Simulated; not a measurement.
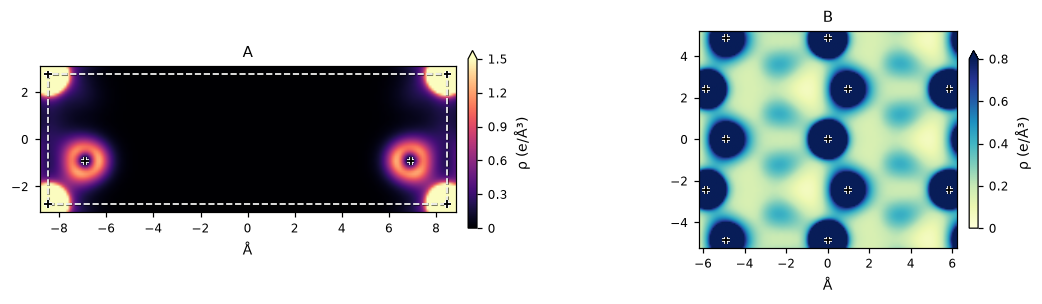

The valence electron density of 2 systems, each on a plane through atoms (crosses mark nuclei in the plane).

Level of theory: DFT r2SCAN, scalar-relativistic, plane waves, PAW.

System 1: TaAs, the (110) plane of the conventional cell. Space group I4₁md; a cell that goes back to a database of computed crystals (as listed there, or changed since), not necessarily the ambient phase.

System 2: WS$_{2}$, the (110) plane of the conventional cell. Space group P-6m2; a cell that goes back to a database of computed crystals (as listed there, or changed since), not necessarily the ambient phase.

```yaml
crystal:
  lattice:
    - [3.18110, 0.00000, 0.00000]
    - [-1.59055, 2.75491, 0.00000]
    - [0.00000, 0.00000, 16.95074]
  atoms:
    - { symbol: W, position: [0.33333, 0.66667, 0.00000] }
    - { symbol: S, position: [0.66667, 0.33333, 0.90802] }
    - { symbol: S, position: [0.66667, 0.33333, 0.09198] }
```

Match each panel to its system.

Answer. Panel A is system 2, WS$_{2}$: the plane holds W and S. W–S (2.41 Å): ρ is about 0.64 e/Å³ halfway. Panel B is system 1, TaAs: the plane holds Ta and As. Ta–As (2.62 Å): ρ is about 0.42 e/Å³ halfway.

Wall-clock times: r2SCAN cell relaxation (3 atoms), 88 s on one thread of Intel Xeon Platinum 8259CL (Skylake/Cascade Lake); r2SCAN single point (8 atoms), 2.5 min on one thread of Arm Neoverse V2. The times give a sense of scale, and aren't a controlled comparison. The hosts were shared with other jobs. The program was a development build.
